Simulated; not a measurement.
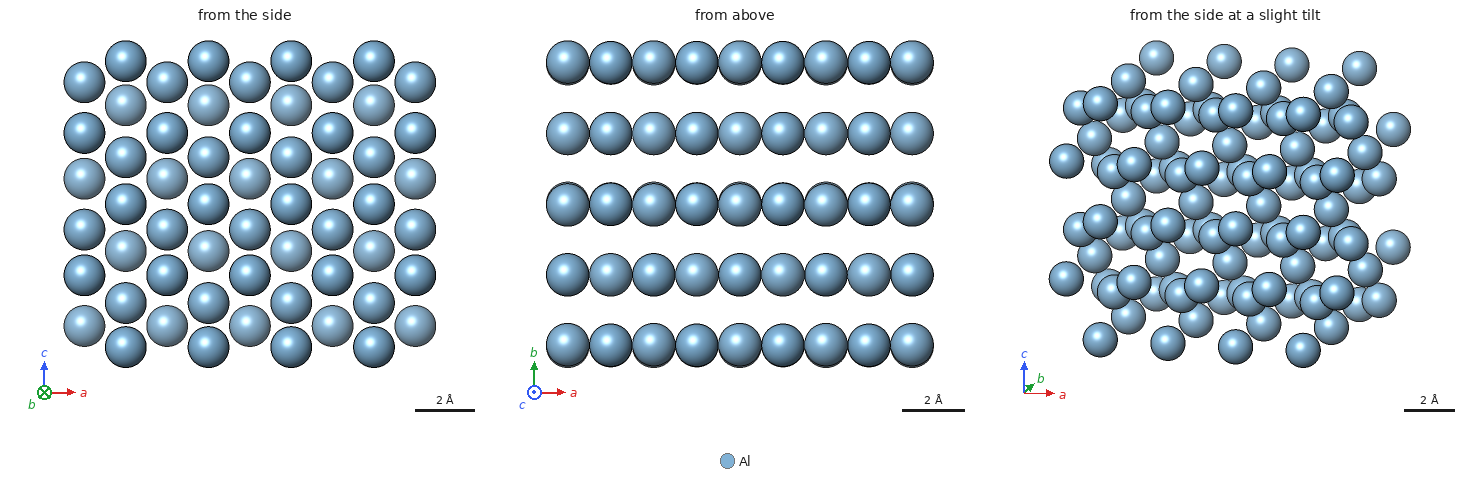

A spheres-only picture of a periodic slab, seen from the side, from above and from the side at a slight tilt. The surface normal points up in side views; the vacuum is left out. 4×1 cells are drawn in the plane, with atoms at the edges repeated.

The cell holds 18 Al. The slab was cut from bulk Al (P6_3/mmc).

**Read the thickness off the scale bar.**

About 10 Å from the lowest to the highest atom.

**Give the sequence of planes from the top.**

13 planes: Al / Al / Al / Al / Al / Al / Al / Al / Al / Al / Al / Al / Al.

**Name the surface by its Miller indices.**

(1 0 0).

Level of theory: DFT r2SCAN, scalar-relativistic, plane waves, PAW. Settings were a 500 eV plane-wave basis, the zone sampled with 12×4×1 points, Gaussian smearing of 0.1 eV, no spin polarisation.

**Estimate the work function for the two faces.**

4.30 eV on both faces.

Starting structure: a structure based on an entry of the Materials Project, from which, or from its relaxed cell, a slab was cut. The atoms were relaxed in a fixed cell with the program, DFT r2SCAN, scalar-relativistic, plane waves, PAW.

Run time: the r2SCAN relaxation behind this (18 atoms in its input) needed 11 min of wall time on 2 threads of AMD EPYC (Zen 3), with a peak memory of 2.4 GiB. Launch command: `dft run input.yaml --threads 2 --pin off --max-ram 5120MiB --backend cpu --events-out ev --progress --plain --runs-dir out`. The host was shared, and the program was a development build.
